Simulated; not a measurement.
Run report: TiO₂, single-point calculation (part 2 of 2)

The same run, continued: TiO₂ (6 atoms in the cell); DFT, HSE06, plane waves, PAW, no spin polarisation; cutoff 420 eV, 4×4×4 k-mesh, fixed occupations. The structure derives from a Materials Project entry. The geometry comes from this level: r2SCAN.

Geometry of the input (Å; fractional positions):
```
2.6712  -2.6713  -0.0200
2.6712  2.6713  -0.0200
-2.6353  0.0000  4.8119
Ti 0.1250  0.8750  0.2500
Ti 0.8750  0.1250  0.7500
O  0.3323  0.0823  0.6645
O  0.6677  0.9177  0.3355
O  0.9177  0.6677  0.8355
O  0.0823  0.3323  0.1645
```

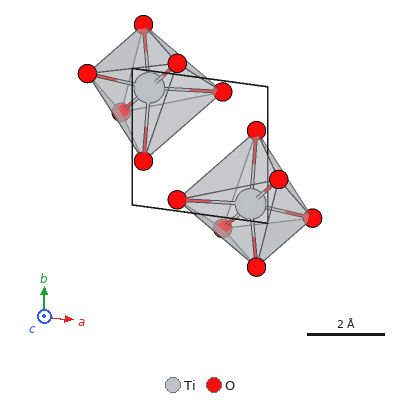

Figure 1. The structure (polyhedral view of the cell of the calculation, along the c axis; polyhedra are completed across the faces of the cell).

## What the program printed, continued
```
SCF iter   1: F=—  HF=-7276.230429 eV  |F-HF|=—  |Δ(HF+E_count)|=         —  Δρ=3.22e-2  dr2=9.80e-1  ethr=1.66e-6  ⟨swp⟩=7.1  Hψ=4134  notcnv=0
preconditioner: auto → none  [insulator: Δε(μ)=4.496 eV  Ē_g=12.478 eV  n_scr=14 (ndim 8)  ℏωp=25.4 eV  f_vac=0.102]
SCF iter   2: F=—  HF=-7276.083987 eV  |F-HF|=—  |Δ(HF+E_count)|=   1.46e-1  Δρ=3.02e-2  dr2=6.03e-1  ethr=1.66e-6  ⟨swp⟩=6.9  Hψ=3642  notcnv=0  defer=15
SCF iter   3: F=—  HF=-7275.955857 eV  |F-HF|=—  |Δ(HF+E_count)|=   1.28e-1  Δρ=4.33e-3  dr2=1.60e-2  ethr=1.66e-6  ⟨swp⟩=6.0  Hψ=3308  notcnv=0
SCF iter   4: F=—  HF=-7276.006746 eV  |F-HF|=—  |Δ(HF+E_count)|=   5.09e-2  Δρ=4.18e-3  dr2=1.58e-2  ethr=1.66e-6  ⟨swp⟩=4.0  Hψ=2672  notcnv=0
SCF iter   5: F=—  HF=-7276.002465 eV  |F-HF|=—  |Δ(HF+E_count)|=   4.28e-3  Δρ=7.46e-4  dr2=1.91e-4  ethr=1.66e-6  ⟨swp⟩=4.7  Hψ=2474  notcnv=0
SCF iter   6: F=—  HF=-7276.003418 eV  |F-HF|=—  |Δ(HF+E_count)|=   9.53e-4  Δρ=3.84e-4  dr2=1.13e-4  ethr=2.55e-7  ⟨swp⟩=3.9  Hψ=2236  notcnv=0
SCF iter   7: F=-7276.003387 eV  HF=-7276.003388 eV  |F-HF|=1.64e-6  |Δ(HF+E_count)|=   2.92e-5  Δρ=4.76e-5  dr2=2.78e-6  ethr=2.32e-7  ⟨swp⟩=3.0  Hψ=1646  notcnv=0
SCF 2 stopped early in 7 iterations: F = -7276.003387 eV  dr2 = 2.78e-6
  Residual-converged pass: ⟨swp⟩=4.0  Hψ=2364  notcnv=0  max |occ|·‖R‖ = 5.9e-6 eV (tolerance 6.7e-6 eV)  dr2=2.65e-6  dr2_onsite=1.77e-7  max |Δocc| = 0.0e0
  greatest PAW one-centre occupation: 1.000 electrons in one spin orbital (limit 2), on the Ti atom at site 1 (counted from 0), in its partial waves of l = 0
hybrid outer 1: dexx = +5.988e-2 eV, tail = 1.56e-4 eV
Exchange kernel: α = 0.2500, screened, ω = 0.2079 Å⁻¹, Wigner–Seitz truncation, v(0) = 1034.2246 eV·Å³, q-mesh 4×4×4, nearest image of the exchange supercell L = 15.11 Å, pair-density grid 18×18×24, without the augmentation charges, whose exchange is taken in its separable form by FFT convolution over the k-point mesh (sized by the pseudopotential files, 24×24×36 at the most), smooth part of the exact exchange by density-matrix convolution
Frozen-core exchange: fock
SCF iter   1: F=—  HF=-7276.002532 eV  |F-HF|=—  |Δ(HF+E_count)|=         —  Δρ=2.14e-4  dr2=3.06e-5  ethr=1.62e-6  ⟨swp⟩=3.0  Hψ=1754  notcnv=0
preconditioner: auto → none  [insulator: Δε(μ)=3.701 eV  Ē_g=11.736 eV  n_scr=14 (ndim 8)  ℏωp=25.4 eV  f_vac=0.104]
SCF iter   2: F=—  HF=-7276.002525 eV  |F-HF|=—  |Δ(HF+E_count)|=   7.07e-6  Δρ=3.42e-5  dr2=8.02e-7  ethr=6.15e-8  ⟨swp⟩=3.9  Hψ=1861  notcnv=0
SCF iter   3: F=—  HF=-7276.002531 eV  |F-HF|=—  |Δ(HF+E_count)|=   5.79e-6  Δρ=1.89e-5  dr2=2.63e-7  ethr=5.35e-10  ⟨swp⟩=4.9  Hψ=2605  notcnv=0
SCF iter   4: F=—  HF=-7276.002531 eV  |F-HF|=—  |Δ(HF+E_count)|=   8.26e-8  Δρ=1.90e-6  dr2=4.15e-8  ethr=5.22e-10  ⟨swp⟩=4.0  Hψ=1732  notcnv=0
SCF iter   5: F=—  HF=-7276.002531 eV  |F-HF|=—  |Δ(HF+E_count)|=   3.00e-7  Δρ=5.40e-6  dr2=1.74e-8  ethr=1.46e-12  ⟨swp⟩=7.1  Hψ=3128  notcnv=0  defer=18
SCF iter   6: F=—  HF=-7276.002531 eV  |F-HF|=—  |Δ(HF+E_count)|=   4.77e-9  Δρ=5.24e-7  dr2=5.56e-9  ethr=1.46e-12  ⟨swp⟩=4.8  Hψ=2579  notcnv=0
SCF iter   7: F=—  HF=-7276.002531 eV  |F-HF|=—  |Δ(HF+E_count)|=   2.53e-8  Δρ=1.68e-6  dr2=1.97e-9  ethr=1.27e-12 (applied; sched 1.00e-12)  ⟨swp⟩=6.7  Hψ=2350  notcnv=0
SCF iter   8: F=-7276.002531 eV  HF=-7276.002531 eV  |F-HF|=2.09e-10  |Δ(HF+E_count)|=   2.08e-9  Δρ=7.14e-7  dr2=2.53e-10  ethr=1.19e-12 (applied; sched 1.00e-12)  ⟨swp⟩=6.5  Hψ=2184  notcnv=0
SCF 3 converged in 8 iterations: F = -7276.002531 eV  dr2 = 2.53e-10
  Residual-converged pass: ⟨swp⟩=2.0  Hψ=1413  notcnv=0  max |occ|·‖R‖ = 7.3e-7 eV (tolerance 7.7e-7 eV)  dr2=2.52e-10  dr2_onsite=1.84e-11  max |Δocc| = 0.0e0
hybrid outer 2: dexx = +7.991e-6 eV, tail = 6.68e-8 eV, Δε = 5.45e-3 eV (about 1.19e-4 eV left of the loop's levels), ΔF = 5.69e-3 eV/Å (tail 8.63e-4)
hybrid SCF converged: 2 outer / 15 inner (+4 warm-up), last move |dexx| = 7.99e-6 eV, tail = 6.68e-8 eV
Stability not checked: this state was not tested for a lower state beside it, because the functional holds exact exchange (a hybrid, or Hartree-Fock), whose exchange loop this test does not read (fock_operator; see scf.lower_state_search)
Free energy (F): -7276.002531 eV
Frozen-core exchange: fock
Harris-Foulkes:  -7276.002531 eV  (|F-HF|=2.09e-10)
Internal energy: -7276.002531 eV  (E = F + TS)
E sigma→0 (E₀):  -7276.002531 eV
Fermi energy:    6.226699 eV
--- Per-component energies (eV) ---
  E_band       = -572.685672
  E_kinetic    = 1250.448550
  E_local      = -3556.011134  (includes V_loc(G=0)·N_el)
  E_nonlocal   = 185.451705
  E_hartree    = 1373.622585
  E_xc         = -396.647071
  E_vxc        = -497.925316  (∫ρ·V_xc dr)
  E_exx        = -157.092386  (= α·E_x^exact, valence–valence)
  E_paw        = -2658.520626  (= ΣΔE_a)
  E_vpaw       = -387.719708  (= ΣTr[D̂ρ^β])
  E_aug_tail   = 0.009984  (compensation charges beyond the density's cutoff)
  E_ewald      = -3316.813622
  E_core_change = -0.450516  (= ΣΔE_core)
  E_smearing   = -0.000000  (= −TS)
  E_closure    = -0.000000  (closes the sum)
  Σ components = -7276.002531   (vs F -7276.002531, Δ=0.00e0)
--- Forces (eV/Å), atoms counted from 1 ---
  atom   1  Ti    -0.00000000    -0.00007832     0.00000000
  atom   2  Ti     0.00000000     0.00007832    -0.00000000
  atom   3  O     -0.00125752     0.00001800    -0.15318292
  atom   4  O      0.00125752    -0.00001800     0.15318292
  atom   5  O      0.00125752     0.00001800     0.15318292
  atom   6  O     -0.00125752    -0.00001800    -0.15318292
  max |Σ_I F_I| component: 0.00e0 eV/Å
--- Stress (GPa, compression-positive) ---
       -2.396116       0.000000      -0.005107
        0.000000      -2.395998       0.000000
       -0.005107       0.000000      -2.969658
  P = ⅓ Tr σ = -2.5873 GPa (-25.873 kbar)
--- Band table (eV; the first three rows and the last of 24) ---
  k-point 0: bands = ["-54.3384", "-54.2768", "-29.1769", "-28.9293", "-28.9293", "-28.8567", "-28.8567", "-28.7474", "-13.0895", "-11.9849", "-11.8547", "-11.4745", "1.9240", "2.1181", "2.1181", "2.4853", "4.0190", "4.0287", "4.0287", "5.4270", "5.4601", "5.4601", "5.7989", "5.7989", "9.9228", "10.7580", "12.0274", "12.0274", "12.0687"]
  k-point 1: bands = ["-54.3294", "-54.2859", "-29.1159", "-28.9451", "-28.9451", "-28.8408", "-28.8408", "-28.8122", "-12.9061", "-12.0575", "-11.8987", "-11.5668", "2.0916", "2.1657", "2.1657", "2.2553", "4.0538", "4.0538", "4.4606", "5.0871", "5.1185", "5.1185", "6.0478", "6.0478", "10.0379", "10.6278", "11.8813", "11.8813", "12.2255"]
  k-point 2: bands = ["-54.3077", "-54.3077", "-28.9660", "-28.9660", "-28.9571", "-28.9571", "-28.8286", "-28.8286", "-12.4695", "-12.4695", "-11.7579", "-11.7579", "2.1941", "2.1941", "2.2156", "2.2156", "4.0874", "4.0874", "4.7852", "4.7852", "4.8893", "4.8893", "6.1709", "6.1709", "10.3254", "10.3254", "11.8322", "11.8322", "12.2868"]
  k-point 23: bands = ["-54.3035", "-54.3035", "-29.1352", "-29.1352", "-28.9802", "-28.9802", "-28.7955", "-28.7955", "-11.6093", "-11.6093", "-11.2494", "-11.2494", "1.4305", "1.4305", "1.6654", "1.6654", "2.1712", "2.1712", "3.3890", "3.3890", "4.0820", "4.0820", "6.2267", "6.2267", "11.2703", "11.2703", "11.7645", "11.7645", "13.0363"]
```

## File rho_z.tsv
```
# z_ang	rho[e/angstrom^3]
# format = dft-planar-average/11
# lattice	2.671205880	-2.671280710	-0.019976848
# lattice	2.671205880	2.671280710	-0.019976848
# lattice	-2.635289949	0.000000000	4.811933382
# sites	6
# site	22	2.012383393	2.003420446	1.183006497
# site	22	0.694738418	-2.003420446	3.588973188
# site	8	-0.643922982	-0.667802688	3.189291484
# site	8	3.351044793	0.667802688	1.582688202
# site	8	2.033399819	-0.667802688	3.988654892
# site	8	0.673721992	0.667802688	0.783324793
0.000000	2.027767e-1
0.137157	2.178943e-1
0.274315	2.666632e-1
0.411472	3.554922e-1
0.548630	4.874484e-1
0.685787	6.569560e-1
0.822945	8.472443e-1
0.960102	1.029490e0
1.097259	1.169547e0
1.234417	1.249441e0
1.371574	1.273964e0
1.508732	1.249441e0
1.645889	1.169547e0
1.783047	1.029490e0
1.920204	8.472443e-1
2.057361	6.569560e-1
2.194519	4.874484e-1
2.331676	3.554922e-1
2.468834	2.666632e-1
2.605991	2.178943e-1
2.743149	2.027767e-1
2.880306	2.178943e-1
3.017463	2.666632e-1
3.154621	3.554922e-1
3.291778	4.874484e-1
3.428936	6.569560e-1
3.566093	8.472443e-1
3.703251	1.029490e0
3.840408	1.169547e0
3.977565	1.249441e0
4.114723	1.273964e0
4.251880	1.249441e0
4.389038	1.169547e0
4.526195	1.029490e0
4.663353	8.472443e-1
4.800510	6.569560e-1
4.937667	4.874484e-1
5.074825	3.554922e-1
5.211982	2.666632e-1
5.349140	2.178943e-1
```

## File v_z.tsv
```
# z_ang	v_es[eV]	v_tot[eV]
# format = dft-planar-average/11
# xc	hse06
# density_cutoff_ev	1680
# datasets	Ti=:simpson_from_first_knot:soft:fock:shift=0	O=:simpson_from_first_knot:soft:fock:shift=0
# lattice	2.671205880	-2.671280710	-0.019976848
# lattice	2.671205880	2.671280710	-0.019976848
# lattice	-2.635289949	0.000000000	4.811933382
# sites	6
# site	22	2.012383393	2.003420446	1.183006497
# site	22	0.694738418	-2.003420446	3.588973188
# site	8	-0.643922982	-0.667802688	3.189291484
# site	8	3.351044793	0.667802688	1.582688202
# site	8	2.033399819	-0.667802688	3.988654892
# site	8	0.673721992	0.667802688	0.783324793
0.000000	1.092389e1	4.270077e0
0.137157	1.052999e1	3.736475e0
0.274315	9.319333e0	2.224953e0
0.411472	7.564907e0	1.571714e-1
0.548630	5.612144e0	-2.277056e0
0.685787	3.725584e0	-4.848293e0
0.822945	2.176492e0	-7.039304e0
0.960102	1.162369e0	-8.614579e0
1.097259	4.635185e-1	-9.751614e0
1.234417	-1.126428e-1	-1.059698e1
1.371574	-3.333953e-1	-1.092339e1
1.508732	-1.126428e-1	-1.059698e1
1.645889	4.635185e-1	-9.751614e0
1.783047	1.162369e0	-8.614579e0
1.920204	2.176492e0	-7.039304e0
2.057361	3.725584e0	-4.848293e0
2.194519	5.612144e0	-2.277056e0
2.331676	7.564907e0	1.571714e-1
2.468834	9.319333e0	2.224953e0
2.605991	1.052999e1	3.736475e0
2.743149	1.092389e1	4.270077e0
2.880306	1.052999e1	3.736475e0
3.017463	9.319333e0	2.224953e0
3.154621	7.564907e0	1.571714e-1
3.291778	5.612144e0	-2.277056e0
3.428936	3.725584e0	-4.848293e0
3.566093	2.176492e0	-7.039304e0
3.703251	1.162369e0	-8.614579e0
3.840408	4.635185e-1	-9.751614e0
3.977565	-1.126428e-1	-1.059698e1
4.114723	-3.333953e-1	-1.092339e1
4.251880	-1.126428e-1	-1.059698e1
4.389038	4.635185e-1	-9.751614e0
4.526195	1.162369e0	-8.614579e0
4.663353	2.176492e0	-7.039304e0
4.800510	3.725584e0	-4.848293e0
4.937667	5.612144e0	-2.277056e0
5.074825	7.564907e0	1.571714e-1
5.211982	9.319333e0	2.224953e0
5.349140	1.052999e1	3.736475e0
```

## Summary

| quantity | value |
| --- | --- |
| outcome | converged |
| space group (tolerance 0.01 Å) | I4₁/amd (141) |
| electrons treated | 48 |
| free energy | −7276.0025 eV |
| Fermi energy | 6.227 eV |
| gap on the k-point mesh | 3.70 eV |
| pressure | −2.59 GPa |
| largest force (length of the vector) | 0.153 eV/Å |
| hardware | 4 threads of Arm Neoverse N1, 60 GiB of memory available, shared host |
| wall time | 36 s (CPU time 2 min) |
| peak memory | 1.3 GiB |

## Notes

The program warns: near-symmetries of the structure were not used; the exchange loop's threshold is looser than advised for the stress; the SCF threshold is looser than advised for the printed stress.
